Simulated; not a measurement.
A series of calculations on CoPtO₂

**1. Relaxation**

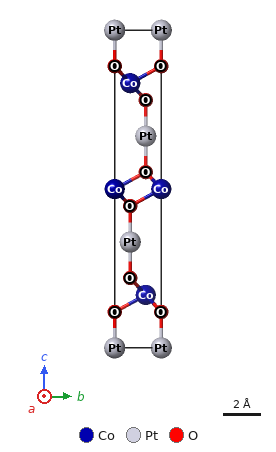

Solid CoPtO₂ (set up in R-3m), before the relaxation. A ball-and-stick model of the cell of the calculation, seen along the a axis.

Case: biaxial strain in the a-b plane of +4.0 %; c and atoms relaxed.

Method: DFT PBEsol, scalar-relativistic, plane waves, PAW.

The input:
```yaml
crystal:
  lattice:
    - [2.9225904477, 0.0, 0.0]
    - [-1.4612952239, 2.5310375726, 0.0]
    - [0.0, 0.0, 17.2719006383]
  atoms:
    - { symbol: Co, position: [0.6666666667, 0.3333333333, 0.8333333333] }
    - { symbol: Co, position: [0.3333333333, 0.6666666667, 0.1666666667] }
    - { symbol: Co, position: [0.0, 0.0, 0.5] }
    - { symbol: Pt, position: [0.0, 0.0, 0.0] }
    - { symbol: Pt, position: [0.6666666667, 0.3333333333, 0.3333333333] }
    - { symbol: Pt, position: [0.3333333333, 0.6666666667, 0.6666666667] }
    - { symbol: O, position: [0.0, 0.0, 0.8868416247] }
    - { symbol: O, position: [0.3333333333, 0.6666666667, 0.779825042] }
    - { symbol: O, position: [0.6666666667, 0.3333333333, 0.220174958] }
    - { symbol: O, position: [0.0, 0.0, 0.1131583753] }
    - { symbol: O, position: [0.3333333333, 0.6666666667, 0.5535082914] }
    - { symbol: O, position: [0.6666666667, 0.3333333333, 0.4464917086] }
basis:
  ecutwfc: 420
kpoints:
  mp_grid: { grid: [12, 12, 2] }
hamiltonian:
  xc: pbesol
scf:
  occupations: { method: gaussian, width: 0.1 }
output:
  forces: true
  stress: true
  eigenvalues: true
relax:
  adjacent_minimum: "off"
  f_tol: 0.008
  max_steps: 40
  cell: { stress_tol: 0.015, fix: [a, b, gamma] }
```

Run as
```bash
dft run input.yaml --threads 1 --pin off --max-ram 2560MiB --backend cpu --events-out ev --progress --plain --runs-dir out
```

Question: Where does the relaxation end?

Answer: Over 5 accepted moves (7 points after the start) the energy falls by 2.8 meV per atom. The largest force component goes from 0.53 to under 0.0001 eV/Å. The pressure goes from −8.33 to −10.07 GPa. At 2 points the geometry stayed and the basis and grid were re-selected for the new cell (energy shift of 0.2 meV per atom at most each time). The largest moves relative to the cell, 0.015 Å, are those of O7, O8, O9, O10, O11 and O12. O12 goes along +c. Pt and Co stay in place. The volume changes by +0.5 %, with a = b unchanged at 2.923 Å, c 17.272 → 17.360 Å (+0.5 %). Among the contacts that change: Pt4–O10 1.954 → 1.979 Å, Co1–O7 1.924 → 1.919 Å. The space group stays R-3m (No. 166).

Step by step:

```tsv
step	E − E(0), meV/atom	largest force component, eV/Å	pressure, GPa	volume, Å³/atom	note
0	0.00	0.5305	-8.33	10.647	
1	-2.24	0.2020	-9.91	10.696	
2	-2.56	0.0223	-10.16	10.704	
3	-2.57	0.0034	-10.11	10.702	
4	-2.58	0.0001	-10.08	10.701	
5	-2.80	0.0000	-10.04	10.701	same geometry, new basis
6	-2.79	0.0000	-10.07	10.701	
7	-2.79	0.0000	-10.07	10.701	same geometry, new basis
```

**2. Relaxation**

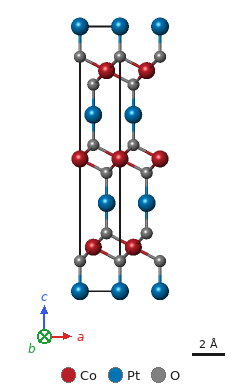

Solid CoPtO₂ (set up in R-3m), before the relaxation. Style: ball-and-stick. Shown: the cell of the calculation, repeated 2 × 1 × 1 with one cell outlined, along the b axis.

Case: biaxial strain in the a-b plane of +6.0 %; c and atoms relaxed.

Theory: DFT PBEsol, scalar-relativistic, plane waves, PAW.

Input file:
```yaml
crystal:
  lattice:
    - [2.9787941102, 0.0, 0.0]
    - [-1.4893970551, 2.5797113721, 0.0]
    - [0.0, 0.0, 17.0595412042]
  atoms:
    - { symbol: Co, position: [0.6666666667, 0.3333333333, 0.8333333333] }
    - { symbol: Co, position: [0.3333333333, 0.6666666667, 0.1666666667] }
    - { symbol: Co, position: [0.0, 0.0, 0.5] }
    - { symbol: Pt, position: [0.0, 0.0, 0.0] }
    - { symbol: Pt, position: [0.6666666667, 0.3333333333, 0.3333333333] }
    - { symbol: Pt, position: [0.3333333333, 0.6666666667, 0.6666666667] }
    - { symbol: O, position: [0.0, 0.0, 0.8859939635] }
    - { symbol: O, position: [0.3333333333, 0.6666666667, 0.7806727031] }
    - { symbol: O, position: [0.6666666667, 0.3333333333, 0.2193272969] }
    - { symbol: O, position: [0.0, 0.0, 0.1140060365] }
    - { symbol: O, position: [0.3333333333, 0.6666666667, 0.5526606302] }
    - { symbol: O, position: [0.6666666667, 0.3333333333, 0.4473393698] }
basis:
  ecutwfc: 420
kpoints:
  mp_grid: { grid: [12, 12, 2] }
hamiltonian:
  xc: pbesol
scf:
  occupations: { method: gaussian, width: 0.1 }
output:
  forces: true
  stress: true
  eigenvalues: true
relax:
  adjacent_minimum: "off"
  f_tol: 0.008
  max_steps: 40
  cell: { stress_tol: 0.015, fix: [a, b, gamma] }
```

Run as
```bash
dft run input.yaml --threads 1 --pin off --max-ram 2560MiB --backend cpu --events-out ev --progress --plain --runs-dir out
```

Question: Predict the outcome.

Answer: The largest moves relative to the cell, 0.014 Å, are those of O7, O8, O9, O10, O11 and O12. O12 goes along +c. Co and Pt stay in place. The volume changes by +0.7 %, with a = b unchanged at 2.979 Å, c 17.060 → 17.185 Å (+0.7 %). Some distances before and after: Pt4–O10 1.945 → 1.974 Å. The space group stays R-3m (No. 166). After 5 accepted moves (7 points after the start) the energy has fallen by 3.7 meV per atom. Largest force component: 0.58 eV/Å at the start, 0.00017 eV/Å at the end. The pressure goes from −11.16 to −13.60 GPa. The SCF was repeated twice at an unchanged geometry on a basis and grid sized afresh for the cell, which shifted the energy by 0.4 meV per atom at most.

**3. A change**

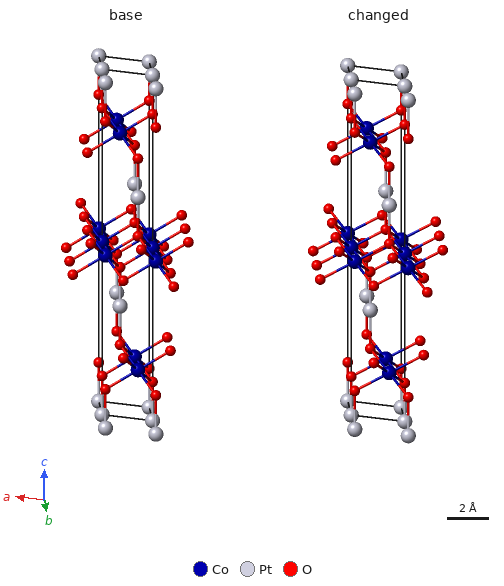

Left: a crystal of CoPtO$_{2}$ (set up in R-3m). Right: the same structure after one change, at the same scale. The picture is a ball-and-stick view of the cell of the calculation, repeated 1 × 2 × 1 with one cell outlined, seen from a free direction.

Method: DFT PBEsol, scalar-relativistic, plane waves, PAW. Set-up: plane-wave cutoff 420 eV; k-point mesh 12 × 12 × 2; occupations gaussian; smearing width 0.1 eV; no spin polarisation.

Question: Which change leads from the left to the right?

Answer: Biaxial strain in the a–b plane, +6.0 %, is applied. The c axis and the atoms are relaxed.

Question: How do the computed properties respond?

Answer: The energy rises by 88.6 meV per atom. Pressure: 0.3 GPa before, −13.6 GPa after. The principal stresses (compression positive) are 0.0 GPa along c and −20.4 GPa across it. The volume changes by +9.1 %, with a = b 2.810 → 2.979 Å (+6.0 %), c 17.697 → 17.185 Å (−2.9 %). The largest moves relative to the cell, 0.045 Å, are those of O atoms. Co and Pt stay in place. Some distances before and after: Co–O 1.887 → 1.937 Å, O–Pt 1.986 → 1.974 Å. The space group stays R-3m (No. 166).

**4. Series**

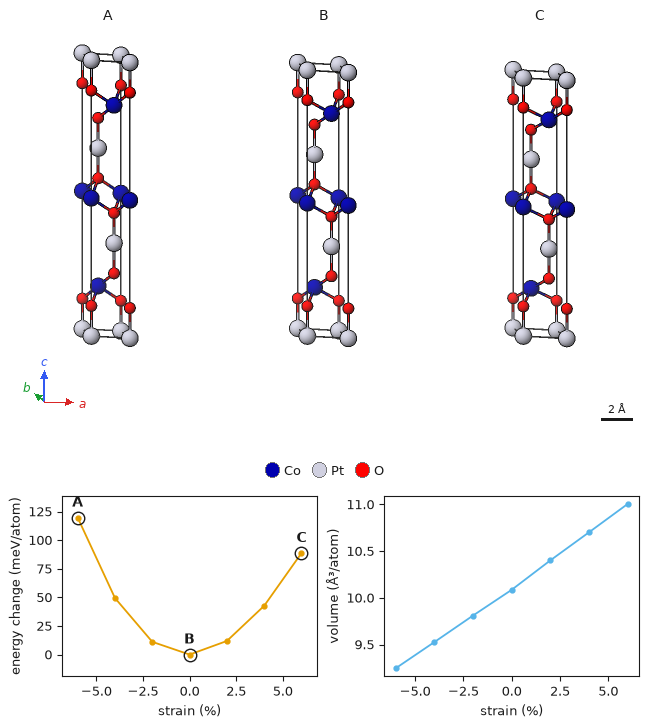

Members of a series of calculations on a crystal of CoPtO$_{2}$ (set up in R-3m), marked on the first curve. Style: ball-and-stick. Shown: the cell of the calculation, slightly off an axis.

Computed with DFT PBEsol, scalar-relativistic, plane waves, PAW. (plane-wave cutoff 420 eV; k-point mesh 12 × 12 × 2; occupations gaussian; smearing width 0.1 eV; no spin polarisation)

> Describe the series.

Biaxial strain in the a–b plane, c and atoms relaxed. A (strain −6.0 %): energy change 120 meV/atom, volume 9.25 Å³ per atom. B (strain 0.0 %): energy change 0.0 meV/atom, volume 10.09 Å³ per atom. C (strain 6.0 %): energy change 88.6 meV/atom, volume 11.00 Å³ per atom. The rest compares A with C. The volume changes by +19.0 %, with a = b 2.642 → 2.979 Å (+12.8 %), c 18.360 → 17.185 Å (−6.4 %). Among the bonded contacts that change: Co–O 1.852 → 1.937 Å, O–Pt 2.010 → 1.974 Å.

Wall time of the runs with 12 atoms in the input, where recorded: PBEsol single point, 14 s; PBEsol cell relaxation (6 runs), 95 s to 1.9 min each. They ran on one thread of Intel Xeon 6975P-C (Granite Rapids). Each time covers all that its run computed. The hosts were shared, and the program was a development build.
